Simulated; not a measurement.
LiNbO₃

The calculation's input:

```
crystal:
  lattice:
    - [2.5923872626, 1.4967154839, 4.5628211599]
    - [-2.5923872626, 1.4967154839, 4.5628211599]
    - [0.0, -2.9934309678, 4.5628211599]
  atoms:
    - { symbol: Li, position: [0.25, 0.25, 0.25] }
    - { symbol: Li, position: [0.75, 0.75, 0.75] }
    - { symbol: Nb, position: [0.0, 0.0, 0.0] }
    - { symbol: Nb, position: [0.5, 0.5, 0.5] }
    - { symbol: O, position: [0.1284835444, 0.3715164556, 0.75] }
    - { symbol: O, position: [0.75, 0.1284835444, 0.3715164556] }
    - { symbol: O, position: [0.3715164556, 0.75, 0.1284835444] }
    - { symbol: O, position: [0.8715164556, 0.6284835444, 0.25] }
    - { symbol: O, position: [0.25, 0.8715164556, 0.6284835444] }
    - { symbol: O, position: [0.6284835444, 0.25, 0.8715164556] }
basis:
  ecutwfc: 500
kpoints:
  mp_grid: { grid: [6, 6, 6] }
  band_path: { path: [VBM, CBM], npoints: 2 }
hamiltonian:
  xc: r2scan
scf:
  occupations: { method: gaussian, width: 0.02 }
output:
  forces: true
  stress: true
  eigenvalues: true
  write_density: true
  write_potential: true
  elf: true
  volumetric_format: npy
```

Command:

```sh
dft run input.yaml --threads 4 --pin off --max-ram 10240MiB --backend cpu --events-out ev --progress --plain --runs-dir out
```

Below, planes, directions and counts refer to the conventional cell (a = 5.18 Å, b = 5.18 Å, c = 13.69 Å, α = 90.00°, β = 90.00°, γ = 120.00°).

Space group R-3c.

Level of theory: DFT r2SCAN, scalar-relativistic, plane waves, PAW.

> What will maps of the valence pseudo-density and electron localisation function show?

Li–O (1.96 Å): ρ is about 0.36 e/Å³ halfway; the ELF peaks at about 0.85 in the valence shell of O, 0.6 Å from its nucleus, and falls to about 0.05 next to Li: a closed-shell, largely ionic contact.
Nb–O (1.98 Å): ρ is about 0.89 e/Å³ halfway; the ELF peaks at about 0.80 in the valence shell of O, 0.6 Å from its nucleus, and drops to about 0.25 between the two atoms; no shared electron pair shows on this line.

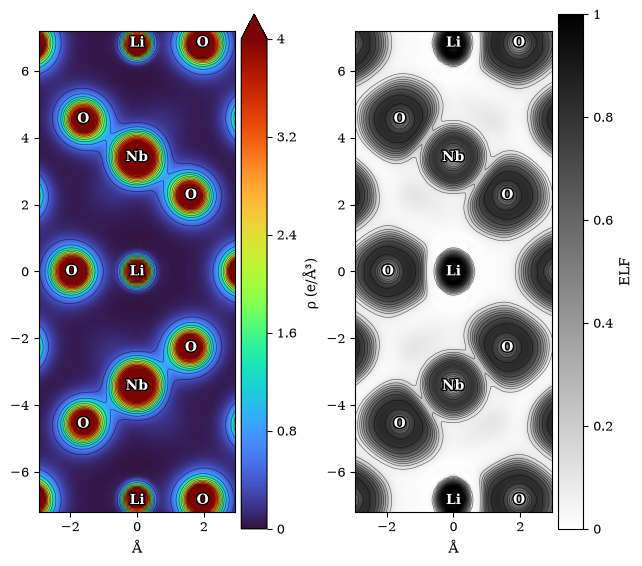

Computed valence pseudo-density and electron localisation function on the (010) plane of the conventional cell, in this order. 

A run of the r2SCAN single point behind this (10 atoms in its input) took 13 s of wall time on 4 threads of Intel Xeon Platinum 8259CL (Skylake/Cascade Lake), with a peak memory of 0.83 GiB. The host was shared, so the time is rough. The program was a development build.
